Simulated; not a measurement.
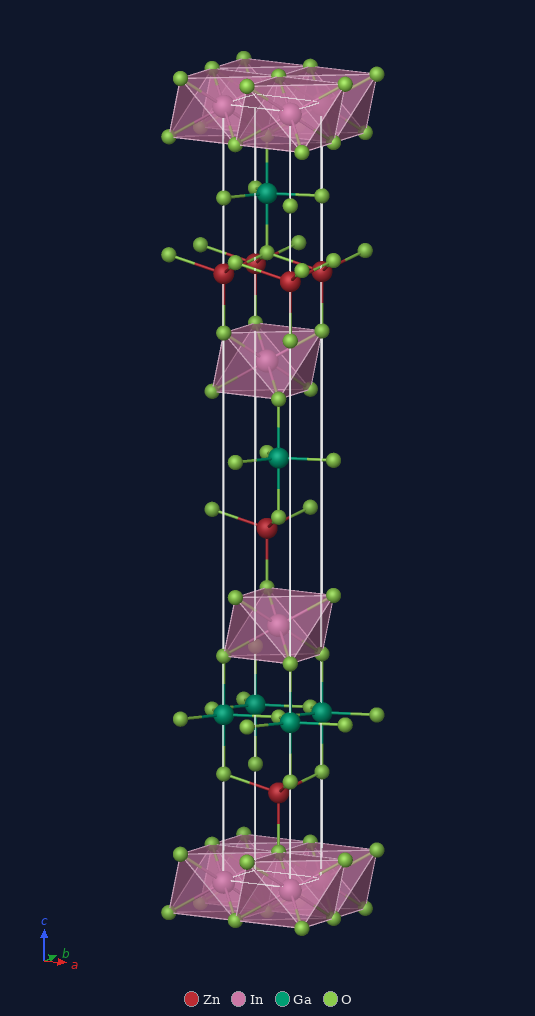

A polyhedral rendering, viewed slightly off an axis. The conventional unit cell is drawn as a box. Some atoms of the next cells are drawn as well.

ZnInGaO4, space group R3m (No. 160), a = 3.310 Å, b = 3.310 Å, c = 25.764 Å, α = 90.00°, β = 90.00°, γ = 120.00°. Starting structure: a structure listed in the Materials Project. Earlier steps of the study, as a rule a relaxation of our own, may have changed the cell and positions, so they can lie some per cent off the listed ones. It went into a calculation with the program.

This one geometry was computed with an electronic-structure code (DFT, plane waves, PAW) at five levels of theory: r2SCAN, PBE0, HSE06, PBE and PBE with spin-orbit coupling. It was relaxed beforehand with r2SCAN.

Q: Which level gives the highest pressure at this volume, and what does that say about its equilibrium volume?

A: Highest: PBE (7.0 GPa) and PBE with spin-orbit coupling (6.9 GPa), which points to the largest equilibrium volume. Lowest, with the smallest volume: r2SCAN (0.0 GPa), PBE0 (-0.1 GPa) and HSE06 (0.1 GPa). Levels within 0.5 GPa of each other can't be told apart.

Q: How does the band gap change with the level of theory?

A: PBE with spin-orbit coupling: a gap of 1.27 eV, direct; PBE: a gap of 1.29 eV, direct; r2SCAN: a gap of 1.77 eV, direct; HSE06: a gap of 3.01 eV, direct; PBE0: a gap of 3.71 eV, direct.

Q: Collect the results in a table.

A:
| level | cutoff (eV) | k-mesh of the run's cell | gap (eV) | pressure (GPa) |
| --- | --- | --- | --- | --- |
| r2SCAN | 500 | 10×10×10 | 1.77 | 0.0 |
| PBE0 | 420 | 6×6×6 | 3.71 | -0.1 |
| HSE06 | 420 | 6×6×6 | 3.01 | 0.1 |
| PBE | 420 | 10×10×10 | 1.29 | 7.0 |
| PBE with spin-orbit coupling | 420 | 10×10×10 | 1.27 | 6.9 |

Gaps are taken on the k-mesh, the band path or extra points of each run.

Run times: 5 timed runs behind this (inputs of 7 atoms) took 11 s to 4.9 min of wall time each (median 64 s), on 4 threads of Intel Xeon Platinum 8488C (Sapphire Rapids). For example: PBE band structure, 11 s; r2SCAN single point, 22 s; PBE0 single point, 2.9 min; HSE06 single point, 4.9 min. Launch command: `dft run input.yaml --threads 4 --pin off --max-ram 5529MiB --backend cpu --events-out ev --progress --plain --runs-dir out`. The times give a sense of scale, and aren't a controlled comparison. The hosts were shared, so the times are rough. The program was a development build.
